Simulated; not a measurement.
The calculation's input:

```
crystal:
  lattice:
    - [4.8676509961, 0.0, 0.0]
    - [0.0, 4.8676509961, 0.0]
    - [0.0, 0.0, 3.2570304787]
  atoms:
    - { symbol: Zr, position: [0.0, 0.0, 0.0] }
    - { symbol: Zr, position: [0.5, 0.5, 0.5] }
    - { symbol: O, position: [0.7087704278, 0.2912295722, 0.0] }
    - { symbol: O, position: [0.1942437746, 0.1942437746, 0.5] }
    - { symbol: O, position: [0.8057562254, 0.8057562254, 0.5] }
    - { symbol: O, position: [0.3057562254, 0.6942437746, 0.0] }
basis:
  ecutwfc: 500
kpoints:
  mp_grid: { grid: [6, 6, 8] }
hamiltonian:
  xc: r2scan
scf:
  occupations: { method: gaussian, width: 0.05 }
output:
  forces: true
  stress: true
  eigenvalues: true
  write_density: true
  write_potential: true
  elf: true
  volumetric_format: npy
```

Launched as:

```sh
dft run input.yaml --threads 1 --pin off --max-ram 2560MiB --backend cpu --events-out ev --progress --plain --runs-dir out
```

Below, planes, directions and counts refer to the conventional cell (a = 3.26 Å, b = 6.88 Å, c = 6.88 Å, α = 90.00°, β = 90.00°, γ = 90.00°).

Space group Amm2; a structure from a database of computed crystals, not necessarily the ambient phase; changed on purpose from its base cell (atom 3 (O) moved +0.100 A towards its neighbour atom 1 (Zr) at 2.105 A); not relaxed (largest force 2.0 eV/Å).

Theory: DFT r2SCAN, scalar-relativistic, plane waves, PAW.

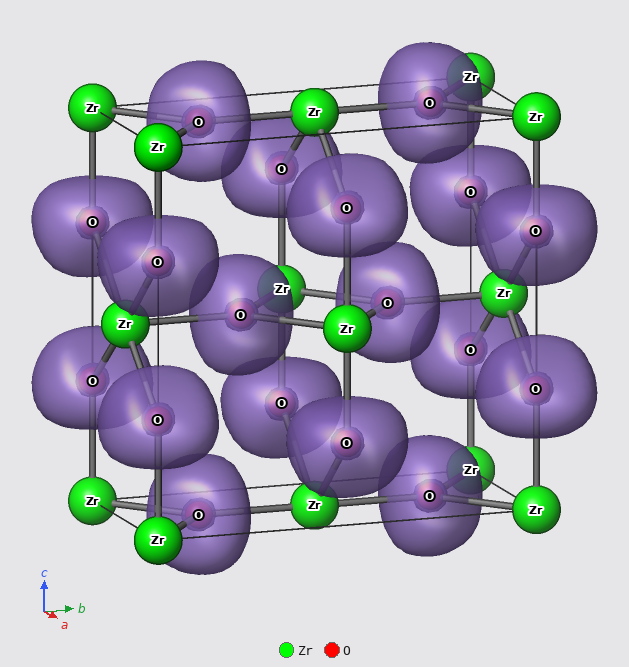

ZrO$_{2}$. Isosurface of the ELF at 0.6 (purple), seen slightly off an axis. Core shells and regions of very low density are left out. Sticks mark near contacts.

What do the ELF domains correspond to?

Answer. At this value the surface marks out eight regions wrapped around O (the valence shell of each), counted in one cell of 12 atoms. Any copies at cell faces, edges or corners count once. Along the contacts the grid gives the following. Zr–O (2.00 Å): the ELF peaks at about 0.80 in the valence shell of O, 0.6 Å from its nucleus, and drops to about 0.25 between the two atoms (no shared electron pair shows on this line). Zr–O (2.10 Å): the ELF peaks at about 0.80 in the valence shell of O, 0.6 Å from its nucleus, and drops to about 0.20 between the two atoms: no localised pair shows between them.

Metal or insulator at this level of theory?

Answer. It is gapped, with a Kohn–Sham gap of 3.9 eV on the k-point mesh (the band edges may lie off the mesh, which would make the gap smaller).

Run time: the r2SCAN single point behind this (6 atoms in its input) took 69 s on one thread of Intel Xeon at 2.5 GHz (Skylake/Cascade Lake), with a peak memory of 0.52 GiB. The host was shared, so the time is rough. The program was a development build.
